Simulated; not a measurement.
## LiMo₈S₁₆: geometry relaxation (part 3 of 3)

Continued. System: LiMo₈S₁₆ (defect cell, 25 atoms in the cell). Method: DFT PBE+D3(BJ), scalar-relativistic, plane waves, PAW, spin-polarised; cutoff 420 eV, 3×3×2 k-mesh, Gaussian smearing of 0.01 eV, collinear spins. The structure derives from a Materials Project entry. It belongs to a series of runs on one base structure; here: Li interstitial, charge +0, atoms relaxed at the host's cell.

### Output, continued
```
--- Relaxed structure (5 steps of the walk, 5 accepted, 0 SCFs on fresh bases) ---
  F+E_penalty+E_count = -54318.02703368 eV   max|allowed force component| = 9.673e-4 eV/Å
  atoms:
    - { symbol: Mo, position: [0.33507053828829514, 0.16753526914414757, 0.7560558743593728] }
    - { symbol: Mo, position: [0.8324647308558525, 0.16753526914414757, 0.7560558743593728] }
    - { symbol: Mo, position: [0.3333333333333333, 0.6666666666666669, 0.7564668180689811] }
    - { symbol: Mo, position: [0.8324647308558525, 0.664929461711705, 0.7560558743593728] }
    - { symbol: Mo, position: [0.16753526914414757, 0.33507053828829514, 0.2439441256406275] }
    - { symbol: Mo, position: [0.6666666666666667, 0.3333333333333333, 0.24353318193101908] }
    - { symbol: Mo, position: [0.16753526914414757, 0.8324647308558525, 0.2439441256406275] }
    - { symbol: Mo, position: [0.6649294617117049, 0.8324647308558524, 0.2439441256406275] }
    - { symbol: S, position: [0.1681755095048601, 0.3363510190097203, 0.6266333375039976] }
    - { symbol: S, position: [0.6666666666666667, 0.3333333333333333, 0.625080431302599] }
    - { symbol: S, position: [0.1681755095048601, 0.83182449049514, 0.6266333375039976] }
    - { symbol: S, position: [0.6636489809902798, 0.83182449049514, 0.6266333375039976] }
    - { symbol: S, position: [0.3329327484382671, 0.16646637421913354, 0.11389244632789179] }
    - { symbol: S, position: [0.8335336257808665, 0.16646637421913357, 0.11389244632789179] }
    - { symbol: S, position: [0.3333333333333333, 0.6666666666666669, 0.11385441740379328] }
    - { symbol: S, position: [0.8335336257808665, 0.6670672515617331, 0.11389244632789179] }
    - { symbol: S, position: [0.16646637421913354, 0.33293274843826715, 0.8861075536721083] }
    - { symbol: S, position: [0.6666666666666667, 0.3333333333333333, 0.8861455825962069] }
    - { symbol: S, position: [0.16646637421913354, 0.8335336257808665, 0.8861075536721083] }
    - { symbol: S, position: [0.667067251561733, 0.8335336257808665, 0.8861075536721083] }
    - { symbol: S, position: [0.3363510190097202, 0.1681755095048601, 0.3733666624960025] }
    - { symbol: S, position: [0.8318244904951398, 0.16817550950486007, 0.3733666624960025] }
    - { symbol: S, position: [0.3333333333333333, 0.6666666666666669, 0.374919568697401] }
    - { symbol: S, position: [0.8318244904951398, 0.6636489809902798, 0.3733666624960025] }
    - { symbol: Li, position: [-1.59009449473229e-21, -1.7319793969645446e-20, 0.5000000000000001] }
--- Löwdin populations: 25 sites ---
  site symbol       q [e]    m [muB]
     0     Mo     13.6954     0.0308
     1     Mo     13.6954     0.0308
     2     Mo     13.6987     0.0106
     3     Mo     13.6954     0.0308
     4     Mo     13.6954     0.0308
     5     Mo     13.6987     0.0106
     6     Mo     13.6954     0.0308
     7     Mo     13.6954     0.0308
     8      S      6.1374     0.0066
     9      S      6.0765     0.0099
    10      S      6.1374     0.0066
    11      S      6.1374     0.0066
    12      S      6.0531     0.0059
    13      S      6.0531     0.0059
    14      S      6.0382     0.0088
    15      S      6.0531     0.0059
    16      S      6.0531     0.0059
    17      S      6.0382     0.0088
    18      S      6.0531     0.0059
    19      S      6.0531     0.0059
    20      S      6.1374     0.0066
    21      S      6.1374     0.0066
    22      S      6.0765     0.0099
    23      S      6.1374     0.0066
    24     Li      2.4209    -0.0001
  spilling = 0.007760 (of n_electrons = 211.000000)
```

### File populations.tsv
```
# site	symbol	l	j	q_up	q_dn
# orbitals = lowdin
# n_electrons = 211.000000
# spilling = 0.007760
0	Mo	0_4S	-	0.982427	0.982407
0	Mo	0_5S	-	0.258943	0.258749
0	Mo	1_4P	-	2.996969	2.996932
0	Mo	2_4D	-	2.624743	2.594221
1	Mo	0_4S	-	0.982427	0.982407
1	Mo	0_5S	-	0.258943	0.258749
1	Mo	1_4P	-	2.996969	2.996932
1	Mo	2_4D	-	2.624743	2.594221
2	Mo	0_4S	-	0.982704	0.982681
2	Mo	0_5S	-	0.257934	0.257972
2	Mo	1_4P	-	2.996826	2.996827
2	Mo	2_4D	-	2.617189	2.606555
3	Mo	0_4S	-	0.982427	0.982407
3	Mo	0_5S	-	0.258943	0.258749
3	Mo	1_4P	-	2.996969	2.996932
3	Mo	2_4D	-	2.624743	2.594221
4	Mo	0_4S	-	0.982427	0.982407
4	Mo	0_5S	-	0.258943	0.258749
4	Mo	1_4P	-	2.996969	2.996932
4	Mo	2_4D	-	2.624743	2.594221
5	Mo	0_4S	-	0.982704	0.982681
5	Mo	0_5S	-	0.257934	0.257972
5	Mo	1_4P	-	2.996826	2.996827
5	Mo	2_4D	-	2.617189	2.606555
6	Mo	0_4S	-	0.982427	0.982407
6	Mo	0_5S	-	0.258943	0.258749
6	Mo	1_4P	-	2.996969	2.996932
6	Mo	2_4D	-	2.624743	2.594221
7	Mo	0_4S	-	0.982427	0.982407
7	Mo	0_5S	-	0.258943	0.258749
7	Mo	1_4P	-	2.996969	2.996932
7	Mo	2_4D	-	2.624743	2.594221
8	S	0_3S	-	0.865562	0.865027
8	S	1_3P	-	2.206396	2.200381
9	S	0_3S	-	0.884555	0.883558
9	S	1_3P	-	2.158613	2.149754
10	S	0_3S	-	0.865562	0.865027
10	S	1_3P	-	2.206396	2.200381
11	S	0_3S	-	0.865562	0.865027
11	S	1_3P	-	2.206396	2.200381
12	S	0_3S	-	0.885809	0.885303
12	S	1_3P	-	2.143693	2.138274
13	S	0_3S	-	0.885809	0.885303
13	S	1_3P	-	2.143693	2.138274
14	S	0_3S	-	0.884782	0.883876
14	S	1_3P	-	2.138713	2.130806
15	S	0_3S	-	0.885809	0.885303
15	S	1_3P	-	2.143693	2.138274
16	S	0_3S	-	0.885809	0.885303
16	S	1_3P	-	2.143693	2.138274
17	S	0_3S	-	0.884782	0.883876
17	S	1_3P	-	2.138713	2.130806
18	S	0_3S	-	0.885809	0.885303
18	S	1_3P	-	2.143693	2.138274
19	S	0_3S	-	0.885809	0.885303
19	S	1_3P	-	2.143693	2.138274
20	S	0_3S	-	0.865562	0.865027
20	S	1_3P	-	2.206396	2.200381
21	S	0_3S	-	0.865562	0.865027
21	S	1_3P	-	2.206396	2.200381
22	S	0_3S	-	0.884555	0.883558
22	S	1_3P	-	2.158613	2.149754
23	S	0_3S	-	0.865562	0.865027
23	S	1_3P	-	2.206396	2.200381
24	Li	0_1S	-	0.988580	0.988582
24	Li	0_2S	-	0.221837	0.221892
```

### Trajectory as extended XYZ (Å, eV, eV/Å), 5 frames, from step=1 to step=5
```
25
Lattice="3.1493 -5.4548 0.0000 -6.2986 0.0000 0.0000 0.0000 0.0000 -12.0936" Properties=species:S:1:pos:R:3:forces:R:3 step=1 energy=-54317.92996
Mo    0.0000   -1.8183   -9.0725    0.0000  -0.1516  -0.1137
Mo    1.5747   -4.5457   -9.0725   -0.1313   0.0758  -0.1137
Mo   -3.1493   -1.8183   -9.0725    0.0000   0.0000   0.0877
Mo   -1.5747   -4.5457   -9.0725    0.1313   0.0758  -0.1137
Mo   -1.5747   -0.9091   -3.0212   -0.1313  -0.0758   0.1137
Mo    0.0000   -3.6365   -3.0212    0.0000   0.0000  -0.0877
Mo   -4.7240   -0.9091   -3.0212    0.1313  -0.0758   0.1137
Mo   -3.1493   -3.6365   -3.0212    0.0000   0.1516   0.1137
S    -1.5747   -0.9091   -7.5065   -0.3002  -0.1733  -0.0450
S     0.0000   -3.6365   -7.5065    0.0000   0.0000   0.1613
S    -4.7240   -0.9091   -7.5065    0.3002  -0.1733  -0.0450
S    -3.1493   -3.6365   -7.5065    0.0000   0.3466  -0.0450
S     0.0000   -1.8183   -1.4552    0.0000  -0.0174   0.1922
S     1.5747   -4.5457   -1.4552   -0.0151   0.0087   0.1922
S    -3.1493   -1.8183   -1.4552    0.0000   0.0000   0.1455
S    -1.5747   -4.5457   -1.4552    0.0151   0.0087   0.1922
S    -1.5747   -0.9091  -10.6385   -0.0151  -0.0087  -0.1922
S     0.0000   -3.6365  -10.6385    0.0000   0.0000  -0.1455
S    -4.7240   -0.9091  -10.6385    0.0151  -0.0087  -0.1922
S    -3.1493   -3.6365  -10.6385    0.0000   0.0174  -0.1922
S     0.0000   -1.8183   -4.5872    0.0000  -0.3466   0.0450
S     1.5747   -4.5457   -4.5872   -0.3002   0.1733   0.0450
S    -3.1493   -1.8183   -4.5872    0.0000   0.0000  -0.1613
S    -1.5747   -4.5457   -4.5872    0.3002   0.1733   0.0450
Li    0.0000    0.0000   -6.0468    0.0000   0.0000   0.0000
25
Lattice="3.1493 -5.4548 0.0000 -6.2986 0.0000 0.0000 0.0000 0.0000 -12.0936" Properties=species:S:1:pos:R:3:forces:R:3 step=2 energy=-54317.96425
Mo    0.0000   -1.8286   -9.2067    0.0000   0.0401   0.1287
Mo    1.5657   -4.5405   -9.2067    0.0347  -0.0200   0.1287
Mo   -3.1493   -1.8183   -9.1980    0.0000   0.0000   0.1086
Mo   -1.5657   -4.5405   -9.2067   -0.0347  -0.0200   0.1287
Mo   -1.5836   -0.9143   -2.8869    0.0347   0.0200  -0.1287
Mo    0.0000   -3.6365   -2.8956    0.0000   0.0000  -0.1086
Mo   -4.7150   -0.9143   -2.8869   -0.0347   0.0200  -0.1287
Mo   -3.1493   -3.6261   -2.8869    0.0000  -0.0401  -0.1287
S    -1.5776   -0.9108   -7.6238   -0.0725  -0.0419  -0.1971
S     0.0000   -3.6365   -7.6184    0.0000   0.0000  -0.0863
S    -4.7210   -0.9108   -7.6238    0.0725  -0.0419  -0.1971
S    -3.1493   -3.6331   -7.6238    0.0000   0.0837  -0.1971
S     0.0000   -1.8218   -1.3138    0.0000   0.0162  -0.2223
S     1.5716   -4.5439   -1.3138    0.0140  -0.0081  -0.2223
S    -3.1493   -1.8183   -1.3019    0.0000   0.0000  -0.2800
S    -1.5716   -4.5439   -1.3138   -0.0140  -0.0081  -0.2223
S    -1.5777   -0.9109  -10.7799    0.0140   0.0081   0.2223
S     0.0000   -3.6365  -10.7917    0.0000   0.0000   0.2800
S    -4.7209   -0.9109  -10.7799   -0.0140   0.0081   0.2223
S    -3.1493   -3.6330  -10.7799    0.0000  -0.0162   0.2223
S     0.0000   -1.8217   -4.4699    0.0000  -0.0837   0.1971
S     1.5717   -4.5439   -4.4699   -0.0725   0.0419   0.1971
S    -3.1493   -1.8183   -4.4752    0.0000   0.0000   0.0863
S    -1.5717   -4.5439   -4.4699    0.0725   0.0419   0.1971
Li    0.0000    0.0000   -6.0468    0.0000   0.0000   0.0000
25
Lattice="3.1493 -5.4548 0.0000 -6.2986 0.0000 0.0000 0.0000 0.0000 -12.0936" Properties=species:S:1:pos:R:3:forces:R:3 step=3 energy=-54318.02523
Mo    0.0000   -1.8269   -9.1431    0.0000  -0.0169  -0.0104
Mo    1.5671   -4.5413   -9.1431   -0.0146   0.0084  -0.0104
Mo   -3.1493   -1.8183   -9.1488    0.0000   0.0000   0.0867
Mo   -1.5671   -4.5413   -9.1431    0.0146   0.0084  -0.0104
Mo   -1.5822   -0.9135   -2.9505   -0.0146  -0.0084   0.0104
Mo    0.0000   -3.6365   -2.9449    0.0000   0.0000  -0.0867
Mo   -4.7165   -0.9135   -2.9505    0.0146  -0.0084   0.0104
Mo   -3.1493   -3.6278   -2.9505    0.0000   0.0169   0.0104
S    -1.5855   -0.9154   -7.5748   -0.0579  -0.0334  -0.0586
S     0.0000   -3.6365   -7.5607    0.0000   0.0000   0.0025
S    -4.7131   -0.9154   -7.5748    0.0579  -0.0334  -0.0586
S    -3.1493   -3.6240   -7.5748    0.0000   0.0669  -0.0586
S     0.0000   -1.8155   -1.3777    0.0000  -0.0122  -0.0083
S     1.5771   -4.5470   -1.3777   -0.0106   0.0061  -0.0083
S    -3.1493   -1.8183   -1.3727    0.0000   0.0000  -0.0689
S    -1.5771   -4.5470   -1.3777    0.0106   0.0061  -0.0083
S    -1.5723   -0.9077  -10.7160   -0.0106  -0.0061   0.0083
S     0.0000   -3.6365  -10.7209    0.0000   0.0000   0.0689
S    -4.7264   -0.9077  -10.7160    0.0106  -0.0061   0.0083
S    -3.1493   -3.6393  -10.7160    0.0000   0.0122   0.0083
S     0.0000   -1.8308   -4.5189    0.0000  -0.0669   0.0586
S     1.5638   -4.5394   -4.5189   -0.0579   0.0334   0.0586
S    -3.1493   -1.8183   -4.5329    0.0000   0.0000  -0.0025
S    -1.5638   -4.5394   -4.5189    0.0579   0.0334   0.0586
Li    0.0000    0.0000   -6.0468    0.0000   0.0000   0.0000
25
Lattice="3.1493 -5.4548 0.0000 -6.2986 0.0000 0.0000 0.0000 0.0000 -12.0936" Properties=species:S:1:pos:R:3:forces:R:3 step=4 energy=-54318.02667
Mo    0.0000   -1.8273   -9.1424    0.0000  -0.0101  -0.0085
Mo    1.5668   -4.5411   -9.1424   -0.0088   0.0051  -0.0085
Mo   -3.1493   -1.8183   -9.1485    0.0000   0.0000   0.0506
Mo   -1.5668   -4.5411   -9.1424    0.0088   0.0051  -0.0085
Mo   -1.5825   -0.9137   -2.9513   -0.0088  -0.0051   0.0085
Mo    0.0000   -3.6365   -2.9452    0.0000   0.0000  -0.0506
Mo   -4.7161   -0.9137   -2.9513    0.0088  -0.0051   0.0085
Mo   -3.1493   -3.6275   -2.9513    0.0000   0.0101   0.0085
S    -1.5878   -0.9167   -7.5761   -0.0224  -0.0129  -0.0242
S     0.0000   -3.6365   -7.5594    0.0000   0.0000   0.0044
S    -4.7108   -0.9167   -7.5761    0.0224  -0.0129  -0.0242
S    -3.1493   -3.6213   -7.5761    0.0000   0.0258  -0.0242
S     0.0000   -1.8158   -1.3786    0.0000  -0.0020   0.0038
S     1.5768   -4.5469   -1.3786   -0.0017   0.0010   0.0038
S    -3.1493   -1.8183   -1.3756    0.0000   0.0000  -0.0349
S    -1.5768   -4.5469   -1.3786    0.0017   0.0010   0.0038
S    -1.5725   -0.9079  -10.7151   -0.0017  -0.0010  -0.0038
S     0.0000   -3.6365  -10.7180    0.0000   0.0000   0.0349
S    -4.7261   -0.9079  -10.7151    0.0017  -0.0010  -0.0038
S    -3.1493   -3.6390  -10.7151    0.0000   0.0020  -0.0038
S     0.0000   -1.8335   -4.5176    0.0000  -0.0258   0.0242
S     1.5615   -4.5380   -4.5176   -0.0224   0.0129   0.0242
S    -3.1493   -1.8183   -4.5342    0.0000   0.0000  -0.0044
S    -1.5615   -4.5380   -4.5176    0.0224   0.0129   0.0242
Li    0.0000    0.0000   -6.0468    0.0000   0.0000   0.0000
25
Lattice="3.1493 -5.4548 0.0000 -6.2986 0.0000 0.0000 0.0000 0.0000 -12.0936" Properties=species:S:1:pos:R:3:forces:R:3 step=5 energy=-54318.02703
Mo    0.0000   -1.8277   -9.1435    0.0000   0.0003  -0.0005
Mo    1.5665   -4.5409   -9.1435    0.0003  -0.0002  -0.0005
Mo   -3.1493   -1.8183   -9.1484    0.0000   0.0000   0.0010
Mo   -1.5665   -4.5409   -9.1435   -0.0003  -0.0002  -0.0005
Mo   -1.5829   -0.9139   -2.9502    0.0003   0.0002   0.0005
Mo    0.0000   -3.6365   -2.9452    0.0000   0.0000  -0.0010
Mo   -4.7158   -0.9139   -2.9502   -0.0003   0.0002   0.0005
Mo   -3.1493   -3.6270   -2.9502    0.0000  -0.0003   0.0005
S    -1.5889   -0.9174   -7.5783   -0.0002  -0.0001  -0.0003
S     0.0000   -3.6365   -7.5595    0.0000   0.0000   0.0004
S    -4.7097   -0.9174   -7.5783    0.0002  -0.0001  -0.0003
S    -3.1493   -3.6201   -7.5783    0.0000   0.0003  -0.0003
S     0.0000   -1.8161   -1.3774    0.0000   0.0008   0.0000
S     1.5766   -4.5467   -1.3774    0.0007  -0.0004   0.0000
S    -3.1493   -1.8183   -1.3769    0.0000   0.0000   0.0001
S    -1.5766   -4.5467   -1.3774   -0.0007  -0.0004   0.0000
S    -1.5728   -0.9080  -10.7163    0.0007   0.0004   0.0000
S     0.0000   -3.6365  -10.7167    0.0000   0.0000  -0.0001
S    -4.7259   -0.9080  -10.7163   -0.0007   0.0004   0.0000
S    -3.1493   -3.6387  -10.7163    0.0000  -0.0008   0.0000
S     0.0000   -1.8347   -4.5154    0.0000  -0.0003   0.0003
S     1.5604   -4.5374   -4.5154   -0.0002   0.0001   0.0003
S    -3.1493   -1.8183   -4.5341    0.0000   0.0000  -0.0004
S    -1.5604   -4.5374   -4.5154    0.0002   0.0001   0.0003
Li    0.0000    0.0000   -6.0468    0.0000   0.0000   0.0000
```

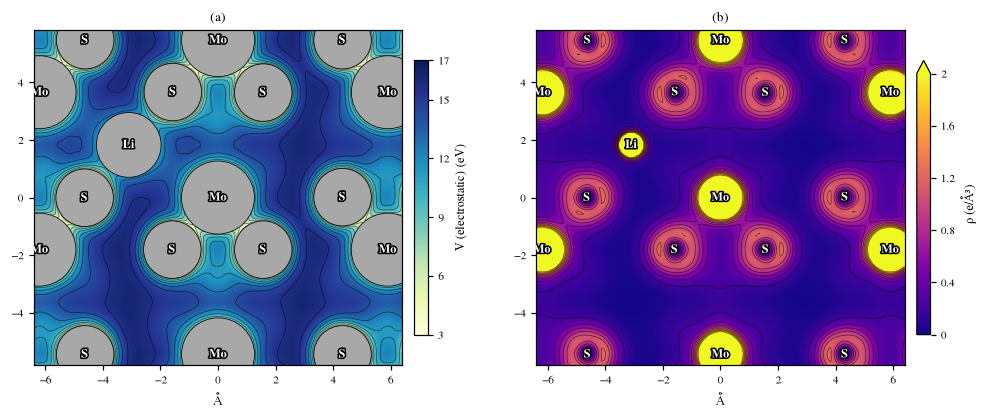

Fig. 1: (a) electrostatic potential energy of an electron; (b) valence charge density (pseudo) on the (110) plane of the calculation cell. Grey discs, where drawn, cover atomic cores. Li–S (2.39 Å): ρ at the midpoint is about 0.3 e/Å³. Mo–S (2.39 Å): ρ is about 0.6 e/Å³ halfway. Away from the nuclei the density in this plane falls to 0.02 e/Å³ at its lowest. Outside the cores the potential energy rises away from the atoms and is highest about 2.2 Å from the nearest atoms; outside the discs it spans about 12 eV, and its zero is arbitrary. The fields are those of the smooth PAW valence density.

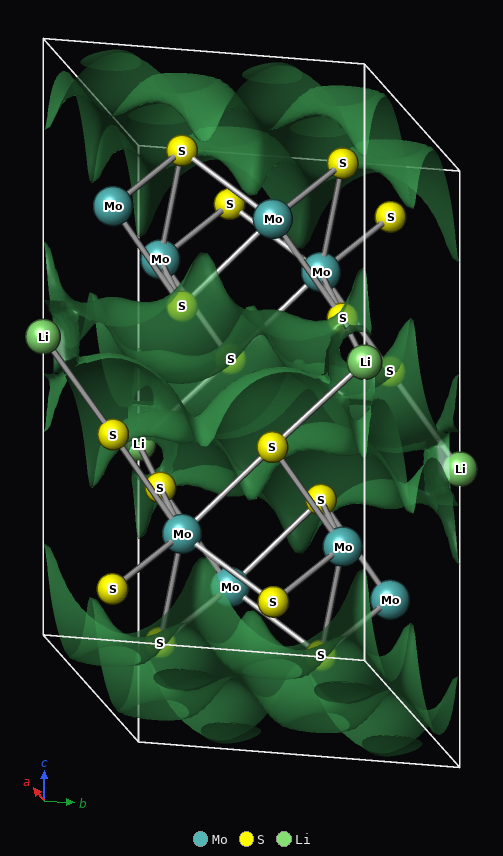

Fig. 2: Isosurface of the valence pseudo-density at 0.1 e/Å³ (green), seen at an oblique angle. Sticks mark near contacts. The outline is the calculation cell. At this value the density is joined into sheets; it holds about 100 % of the electrons treated as valence (semicore included). On the grid the lowest density along these lines, outside the cores, is 0.15 e/Å³ (Li–S, 2.39 Å) and 0.6 e/Å³ (Mo–S, 2.39 Å).

Run time: the PBE+D3(BJ) relaxation behind this (25 atoms in its input) took 95 s (wall time) on 4 threads of Intel Xeon at 2.5 GHz (Skylake/Cascade Lake), with a peak memory of 1.5 GiB. The command was `dft run input.yaml --threads 4 --pin off --max-ram 10240MiB --backend cpu --events-out ev --progress --plain --runs-dir out`. The machine was shared with other jobs. The program was a development build.
